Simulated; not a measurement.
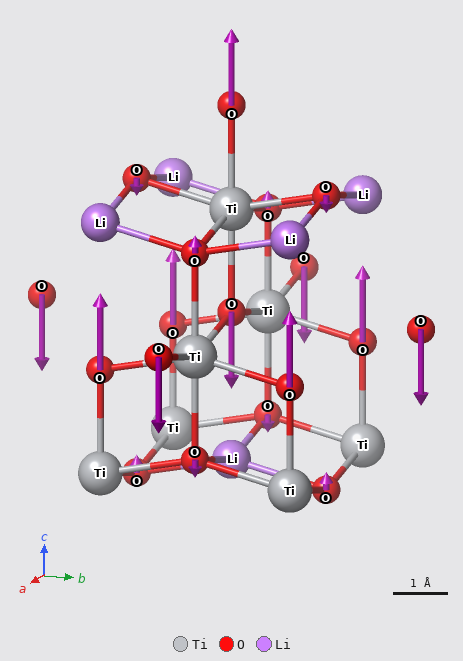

A relaxation of crystalline LiTi2O4 (set up in I-4m2) (coarse preliminary run). The starting structure is drawn; purple arrows show the displacements (the part carried along by the change of the cell is left out), magnified 10 times.

Style: ball-and-stick. Shown: the atoms within 4.2 Å of the atom that moves most (axes of the conventional cell (2 times the calculation's cell)), slightly off an axis. Lengths and directions refer to the drawn axes.

Case: 1 Li put on empty site 1 of 1 host cells, relaxed.

Theory: DFT PBE+U+D3(BJ), scalar-relativistic, plane waves, PAW. Settings: plane-wave cutoff 420 eV; k-point mesh 8 × 8 × 8; occupations gaussian; smearing width 0.1 eV; U Ti 4.0 eV; collinear spin; cell and atoms relaxed; force threshold 0.0325 eV/Å; at most 70 steps.

Q: Atoms of which element are displaced furthest, and by how much?

A: Oxygen: up to 0.15 Å, against 0.00 Å for titanium.

Q: Describe the change and its energy.

A: Over 6 accepted moves (8 points after the start) the energy falls by 69.2 meV per atom. The largest force component goes from 0.94 to 0.012 eV/Å. The pressure goes from 16.02 to 0.19 GPa. The SCF was repeated twice at an unchanged geometry on a basis and grid sized afresh for the cell, which shifted the energy by 5.3 meV per atom at most. The largest moves relative to the cell, 0.15 Å, are those of O atoms. Ti and Li stay in place. The drawn cell changes as follows: a = b 3.804 → 4.002 Å (+5.2 %), c 9.668 → 9.226 Å (−4.6 %); the volume changes by +5.6 %. Some distances before and after: Li–Ti 2.690 → 2.830 Å, Li–O 1.948 → 2.034 Å, O–Ti 1.948 → 2.034 Å, O–Ti 1.997 → 1.940 Å. Among the angles between lasting bonds that change: O–Ti–O 155.1° → 165.6°, Ti–O–Ti 155.1° → 165.6°, O–Ti–O 102.4° → 97.2°. The space group stays I-4m2 (No. 119). The run took 3.5 min on 2 threads of Arm Neoverse V1, with other jobs on the host, peak memory 0.64 GiB.
